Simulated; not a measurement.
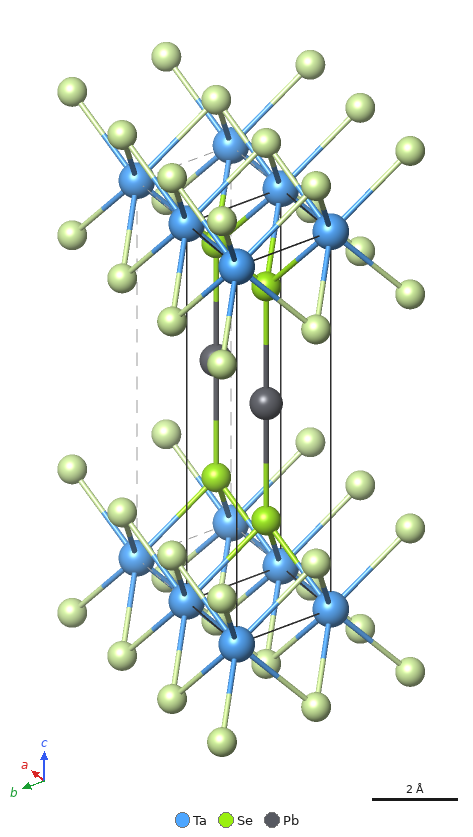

An orthographic ball-and-stick view of the structure, from a general direction. The structure is repeated 2×1×1 times; solid lines mark one conventional unit cell. Neighbours across the faces are drawn wherever a bond reaches them, in fainter colours. Cell: a = 3.452 Å, b = 3.452 Å, c = 9.382 Å, α = 90.00°, β = 90.00°, γ = 120.00°.

- The formula is TaPbSe2.
- The symmetry is that of P-6m2 (No. 187), on a primitive hexagonal lattice.
- One cell contains 1 Ta, 1 Pb, 2 Se, 4 atoms in all.
- Each Ta atom is coordinated by six Se in a trigonal prismatic arrangement at about 2.7 Å. Se bonds to three Ta and one Pb (about 2.7 Å to Ta, 2.9 Å to Pb). Around each Pb lie two Se in a linear arrangement at about 2.9 Å. Some metal-metal contacts may not be counted.
- The bonds build a three-dimensional framework.

Provenance: a structure as deposited in the Crystallography Open Database, scaled to 101.0 % of the listed volume; not relaxed. A calculation with the program used it as input.

At this level of theory the cell isn't at rest (forces up to 2.0 eV/Å), so its distances can differ from those at equilibrium, the more so the softer the solid.

The run behind this (4 atoms in its input) took 45 s (wall time) on one thread (processor not recorded). The program was a development build.
